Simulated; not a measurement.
System: Zr, space group Im-3m (No. 229).

Structure:
```
CELL_PARAMETERS angstrom
-1.81000 1.81000 1.81000
1.81000 -1.81000 1.81000
1.81000 1.81000 -1.81000
ATOMIC_POSITIONS crystal
Zr 0.00000 0.00000 0.00000
```

How it was computed, with an electronic-structure code: volume and cell lengths of one structure relaxed by several density functionals; plane waves with PAW datasets, Γ-centred k mesh. All runs: no spin polarisation.

occupations Gaussian; smearing width 0.1 eV.

The space group named is that of the starting cell.

What does the calculation give for the volume by functional? The cases: PBE+D3(BJ); LDA; PBE.

LDA gives 21.10 Å³/atom, PBE+D3(BJ) 21.80 Å³/atom and PBE 22.84 Å³/atom.

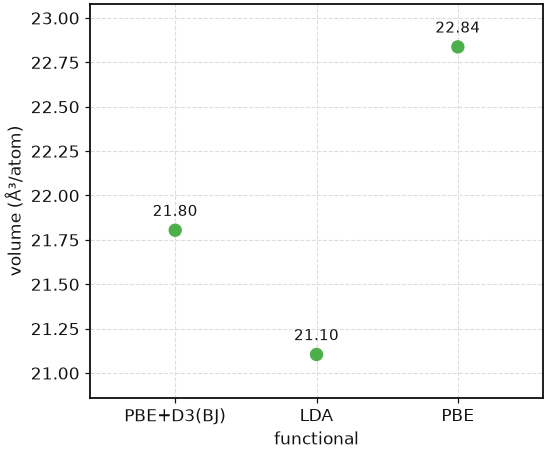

Time and hardware: 3 of the runs behind this took 12 to 13 s of wall time each, on one thread of Arm Neoverse V1. The hosts were shared, so the times are rough. The program was a development build.
